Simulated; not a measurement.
# Geometry relaxation, with input and output: Ga4P4H (part 1 of 2)

The run: geometry relaxation of Ga4P4H (defect cell, 9 atoms in the cell). Method and program: DFT PBE, scalar-relativistic, plane waves, PAW, spin-polarised.

The structure derives from a Materials Project entry. It belongs to a series of runs on one base structure; here: H interstitial, charge +0, atoms relaxed at the host's cell. Figures and captions count atoms from 1; the log counts them from 0 in places.

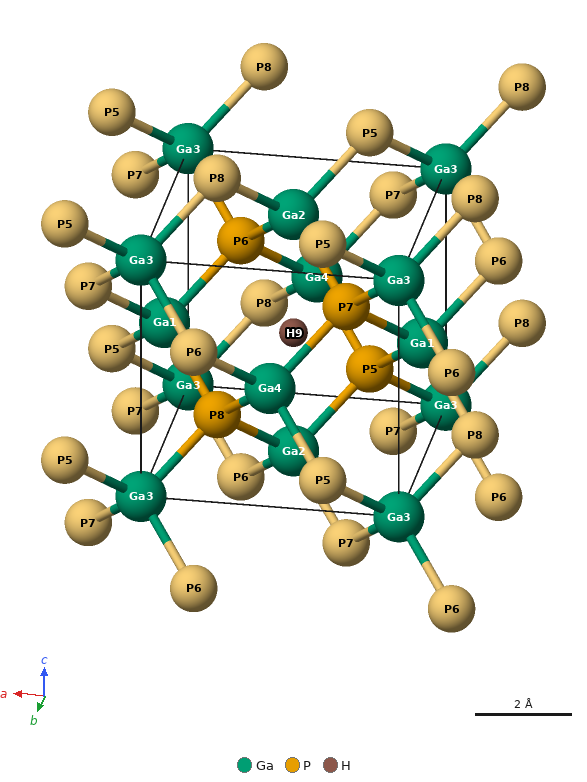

The starting structure (ball-and-stick view of the cell of the calculation, seen at an oblique angle; neighbours outside the cell are drawn fainter; atoms are numbered from 1 in the order of the input). An atom can appear more than once, as a periodic image.

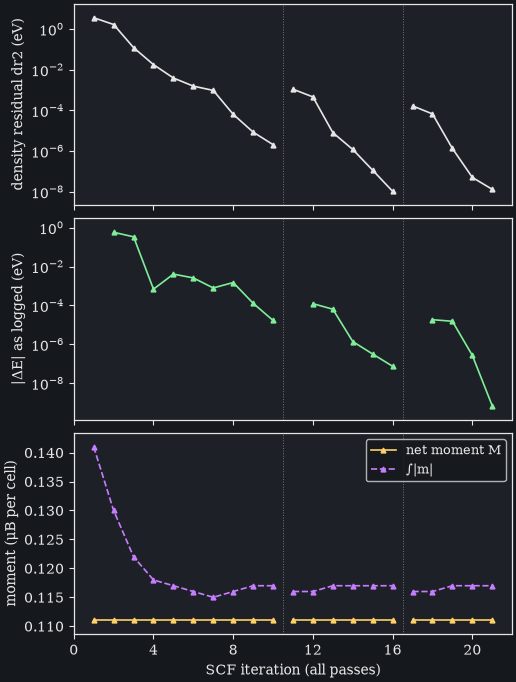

Convergence of the self-consistent field: density residual dr2, size of the energy change and magnetic moment against the SCF iteration. The dotted lines part the SCF passes of the relaxation: geometry steps, rejected trials and re-solves on a re-selected basis. The passes take 10, 6 and 5 iterations. The net moment stays at 0.1 μB per cell.

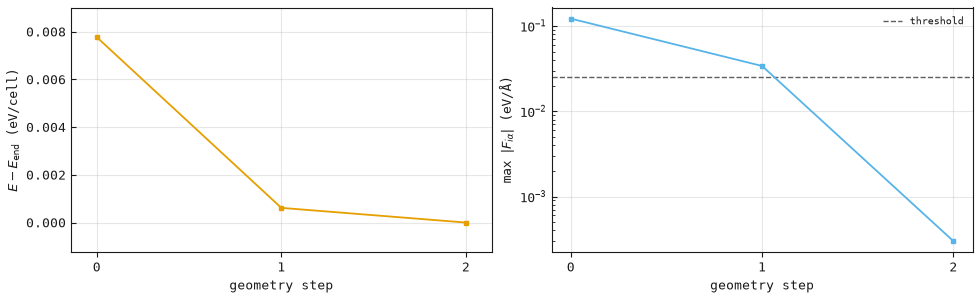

Progress of the relaxation, step by step (the first geometry is step 0 here and step 1 in the log).

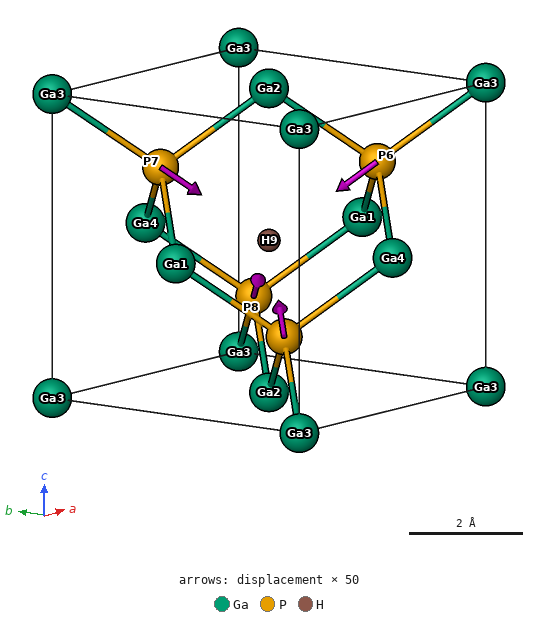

The starting structure with the displacements as pink arrows, magnified 50 times (ball-and-stick view of the cell of the calculation, seen at an oblique angle). The largest moves, 0.018 Å, are those of P5, P6, P7 and P8. Ga and H stay in place. The cell stays as it was. Among the contacts that change: Ga3–P5 2.384 → 2.402 Å, Ga1–P5 2.384 → 2.378 Å. After 2 geometry steps the energy has fallen by 7.8 meV per cell of the calculation. Largest force component: 0.12 eV/Å at the start, 0.0003 eV/Å at the end. (Atoms are counted from 1 in the order of the input.)

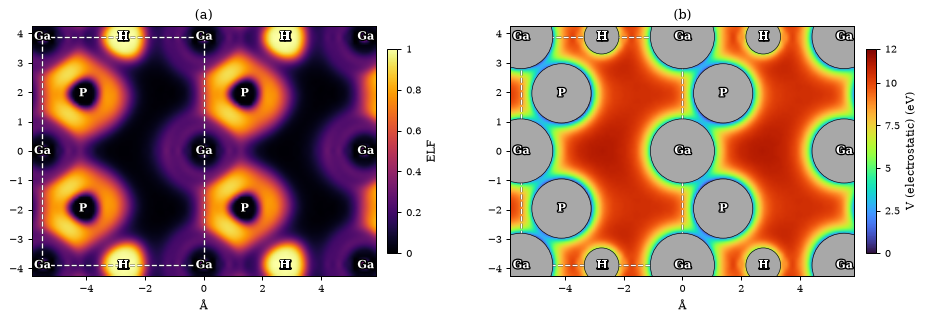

(a) electron localisation function; (b) electrostatic potential energy of an electron on the (11̄0) plane of the calculation cell. Grey discs, where drawn, cover atomic cores. Atoms in the plane: Ga, P and H. Ga–P (2.38 Å): the ELF is about 0.75 at the midpoint. Outside the cores the potential energy rises away from the atoms and is highest about 2.4 Å from the nearest atoms; outside the discs it spans about 10 eV, and its zero is arbitrary. In a PAW calculation such maps are meaningful between the atoms, not at the nuclei.

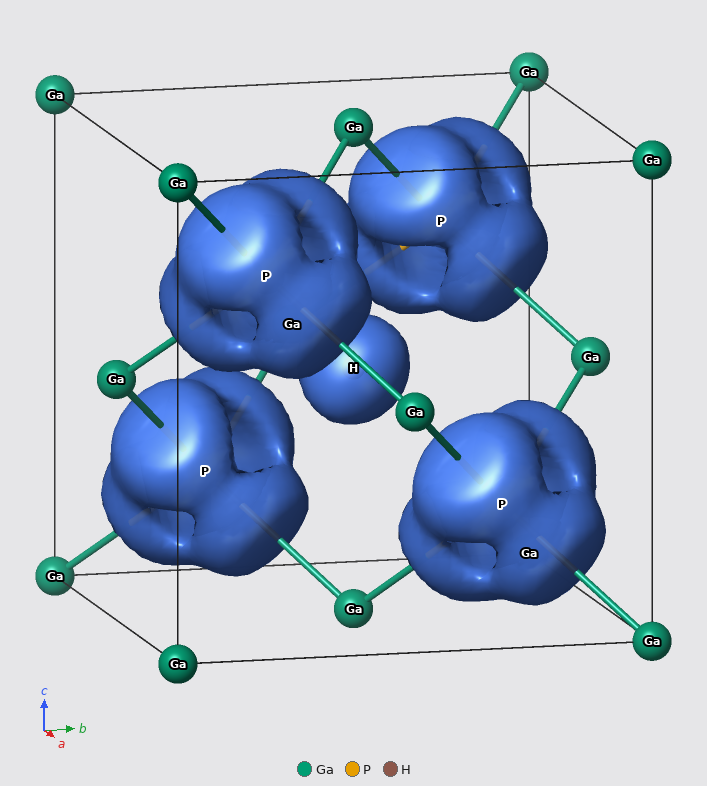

Isosurface of the electron localisation function at 0.75 (blue), seen slightly off an axis. Only the valence region is drawn (cores and ρ < 0.01 e/Å³ removed). Sticks mark near contacts. The outline is the calculation cell. Values along some short contacts: Ga–P (2.38 Å): the ELF is about 0.75 at the midpoint.

The input that produced these results follows, with the program's output.

### The input
```yaml
crystal:
  lattice:
    - [0.0, -5.5051169748, 0.0]
    - [0.0, 0.0, 5.5051169748]
    - [-5.5051169748, 0.0, 0.0]
  atoms:
    - { symbol: Ga, position: [0.0, 0.5, 0.5], spin: 0.125 }
    - { symbol: Ga, position: [0.5, 0.5, 1.0], spin: 0.125 }
    - { symbol: Ga, position: [0.0, 0.0, 0.0] }
    - { symbol: Ga, position: [0.5, 0.0, 0.5], spin: 0.125 }
    - { symbol: P, position: [0.25, 0.25, 0.25], spin: 0.125 }
    - { symbol: P, position: [0.75, 0.25, 0.75], spin: 0.125 }
    - { symbol: P, position: [0.25, 0.75, 0.75], spin: 0.125 }
    - { symbol: P, position: [0.75, 0.75, 0.25], spin: 0.125 }
    - { symbol: H, position: [0.5, 0.5, 0.5], spin: 0.125 }
  host:
    lattice:
      - [0.0, 2.7525584874, 2.7525584874]
      - [2.7525584874, 0.0, 2.7525584874]
      - [2.7525584874, 2.7525584874, 0.0]
    atoms:
      - { symbol: Ga, position: [0.0, 0.0, 0.0] }
      - { symbol: P, position: [0.25, 0.25, 0.25] }
basis:
  ecutwfc: 420
  xc_grid: 2
kpoints:
  mp_grid: { grid: [3, 3, 3], shift: [0.0, 0.0, 0.0] }
hamiltonian:
  xc: pbe
scf:
  occupations: { method: gaussian, width: 0.01 }
output:
  forces: true
  stress: false
  eigenvalues: true
  populations: true
  charged_corrections:
    defect_position: [0.5, 0.5, 0.5]
    epsilon: [[12.8535, 0.0, 0.0], [0.0, 12.8535, 0.0], [0.0, 0.0, 12.8535]]
  write_density: true
  write_potential: true
  elf: true
  volumetric_format: npy
magnetization:
  spin_polarized: true
relax:
  adjacent_minimum: "off"
  f_tol: 0.025
  max_steps: 45
```

Launched with:
```bash
dft run input.yaml --threads 4 --pin off --max-ram 8192MiB --backend cpu --events-out ev --progress --plain --runs-dir out
```

### Output
```
Engine: dft, aarch64-unknown-linux-gnu
Pseudopotentials: kind: paw
Pseudopotential: Ga, paw, valence charge 13, recommended cutoff 420 eV (normal), Ga.paw
Pseudopotential: P, paw, valence charge 5, recommended cutoff 420 eV (normal), P.paw
Pseudopotential: H, paw, valence charge 1, recommended cutoff 420 eV (normal), H.paw
Functional definition: PBE
  parameter kappa = 0.804
  parameter beta = 0.06672455060314922
  exchange = pbe_x(kappa = kappa, mu = beta*pi^2/3)
  correlation = pbe_c(beta = beta)
Crystal: 9 atoms, lattice volume = 166.840 Å³
Basis set: ecut = 420 eV, 3239 PW (Γ), exchange–correlation on 80×80×80 points (8 copies of the dense FFT grid, shifted against one another)
Bands: 46, of which v1, the nominal top of the filled ones, is band 37 counted from 1 (36 counted from 0)
Symmetry: 24 space group operations
Space group: P-43m (ITA 215), of the structure as read, at distance tolerance 5.5e-5 Å
Magnetic group: BNS 215.70 (UNI 1572), of the structure as read, at distance tolerance 5.5e-5 Å
k-points: 4 of 27 (time reversal used)
Non-local potential: Ga, projectors of the file, l = 0: 2, l = 1: 2, l = 2: 3, l = 3: 1
Non-local potential: P, projectors of the file, l = 0: 2, l = 1: 2, l = 2: 2
Non-local potential: H, projectors of the file, l = 0: 2, l = 1: 1
PAW form: soft (Blöchl's): semilocal exchange-correlation on the pseudo side does not see the compensation charge
PAW one-centre angular grid: Ga, 590 points (default); XC on 64 Gauss nodes
PAW one-centre angular grid: P, 110 points (default); XC on 64 Gauss nodes
PAW one-centre angular grid: H, 110 points (default); XC on 64 Gauss nodes
Starting moments: Σ|m| = 1 μB on 8 of 9 sites
Initial wavefunctions: pseudopotential atomic-orbital guess
Functional: x = pbe(κ = 0.804, μ = 0.2195149727645171), c = pbe(β = 0.06672455060314922)
SCF iter   1: F=—  HF=-18172.810948 eV  |F-HF|=—  |Δ(HF+E_count)|=         —  Δρ=2.40e-2 (↑2.18e-2 ↓2.40e-2)  dr2=3.60e0  dr2_m=1.04e-1  M=0.111 μB ∫|m|=0.141 μB  β_m=0.30  ethr=3.10e-3  ⟨swp⟩=11.1  Hψ=1662  notcnv=0
preconditioner: auto → Resta (q_TF=auto, 2.377 Å⁻¹)  ε∞=4.4  [insulator: Δε(μ)=0.293 eV  Ē_g=13.312 eV  σ=0.010 eV  W_gap=0.63  n_scr=32 (ndim 8)  ℏωp=24.6 eV  f_vac=0.000  D(μ)=15.89/eV (n_scr^D=202)  ε∞_Penn≈4.4]
spin=Collinear: Resta preconditioning applied to the charge; magnetization (m = ρ↑ − ρ↓) channel mixes plain (no charge-response kernel on spin).
SCF iter   2: F=—  HF=-18172.236231 eV  |F-HF|=—  |Δ(HF+E_count)|=   5.75e-1  Δρ=1.77e-2 (↑1.54e-2 ↓1.77e-2)  dr2=1.67e0  dr2_m=5.18e-2  M=0.111 μB ∫|m|=0.130 μB  β_m=0.30  ethr=3.10e-3  ⟨swp⟩=2.0  Hψ=480  notcnv=0  defer=26
SCF iter   3: F=—  HF=-18171.900296 eV  |F-HF|=—  |Δ(HF+E_count)|=   3.36e-1  Δρ=6.86e-3 (↑5.29e-3 ↓6.86e-3)  dr2=1.22e-1  dr2_m=2.59e-2  M=0.111 μB ∫|m|=0.122 μB  β_m=0.30  ethr=2.29e-3  ⟨swp⟩=3.0  Hψ=555  notcnv=0  defer=26
SCF iter   4: F=—  HF=-18171.899612 eV  |F-HF|=—  |Δ(HF+E_count)|=   6.85e-4  Δρ=3.79e-3 (↑3.79e-3 ↓2.82e-3)  dr2=1.78e-2  dr2_m=1.29e-2  M=0.111 μB ∫|m|=0.118 μB  β_m=0.30  ethr=1.67e-4  ⟨swp⟩=2.5  Hψ=730  notcnv=0  defer=26
SCF iter   5: F=—  HF=-18171.903677 eV  |F-HF|=—  |Δ(HF+E_count)|=   4.07e-3  Δρ=2.42e-3 (↑2.42e-3 ↓2.00e-3)  dr2=3.91e-3  dr2_m=6.45e-3  M=0.111 μB ∫|m|=0.117 μB  β_m=0.30  ethr=2.44e-5  ⟨swp⟩=3.6  Hψ=689  notcnv=0  defer=26
SCF iter   6: F=—  HF=-18171.906265 eV  |F-HF|=—  |Δ(HF+E_count)|=   2.59e-3  Δρ=1.61e-3 (↑1.46e-3 ↓1.61e-3)  dr2=1.56e-3  dr2_m=3.23e-3  M=0.111 μB ∫|m|=0.116 μB  β_m=0.30  ethr=5.36e-6  ⟨swp⟩=2.8  Hψ=725  notcnv=0  defer=26
Mixer restart at iter 6: flushing history
spin-set hold released at iteration 6 (site moments contracting): the magnetisation degrees of freedom join the quasi-Newton model from the next iteration; the mixer history was flushed
SCF iter   7: F=—  HF=-18171.907056 eV  |F-HF|=—  |Δ(HF+E_count)|=   7.90e-4  Δρ=1.14e-3 (↑1.06e-3 ↓1.14e-3)  dr2=9.59e-4  dr2_m=1.62e-3  M=0.111 μB ∫|m|=0.115 μB  β_m=0.65  ethr=2.14e-6  ⟨swp⟩=1.5  Hψ=350  notcnv=0  defer=26
SCF iter   8: F=—  HF=-18171.908551 eV  |F-HF|=—  |Δ(HF+E_count)|=   1.50e-3  Δρ=1.01e-4 (↑1.01e-4 ↓9.53e-5)  dr2=6.42e-5  dr2_m=2.41e-6  M=0.111 μB ∫|m|=0.116 μB  β_m=0.82  ethr=1.31e-6  ⟨swp⟩=3.1  Hψ=736  notcnv=0  defer=26
SCF iter   9: F=—  HF=-18171.908680 eV  |F-HF|=—  |Δ(HF+E_count)|=   1.29e-4  Δρ=3.16e-5 (↑3.16e-5 ↓2.65e-5)  dr2=8.56e-6  dr2_m=1.08e-7  M=0.111 μB ∫|m|=0.117 μB  β_m=0.91  ethr=2.14e-8  ⟨swp⟩=18.8  Hψ=3671  notcnv=0
SCF iter  10: F=-18171.908689 eV  HF=-18171.908697 eV  |F-HF|=7.95e-6  |Δ(HF+E_count)|=   1.69e-5  Δρ=2.29e-5 (↑2.13e-5 ↓2.29e-5)  dr2=2.07e-6  dr2_m=5.03e-9  M=0.111 μB ∫|m|=0.117 μB  ethr=1.17e-8  ⟨swp⟩=12.9  Hψ=3334  notcnv=0
SCF 1 converged in 10 iterations: F = -18171.908689 eV  dr2 = 2.07e-6
  greatest PAW one-centre occupation: 0.994 electrons in one spin orbital (limit 2), on the Ga atom at site 3 (counted from 0), in its partial waves of l = 2
relax step   1: F+E_penalty+E_count = -18171.90868912 eV  Δ(F+E_penalty+E_count) = +0.000e0 eV  max|allowed force component| = 1.220e-1 eV/Å  Δτ_max = 0.0000 Å  (10 SCF iters, dr2 threshold 1.56e-5 eV, accepted)
Initial density: handed on by an earlier stage of this run
Starting moments: Σ|m| = 1 μB on 8 of 9 sites; this step starts from the density that it was given
Initial wavefunctions: those handed on with the density
iter 1 solved again at ethr=1.39e-6 eV; its pass at ethr=3.10e-3 eV (dr2=1.02e-3 eV) is discarded
```

A run of the PBE relaxation behind this (9 atoms in its input) took 6.3 s of wall time on 4 threads of Intel Xeon at 2.6 GHz (Ice Lake), with a peak memory of 0.57 GiB. The machine was shared, so the time is rough. The program was a development build.
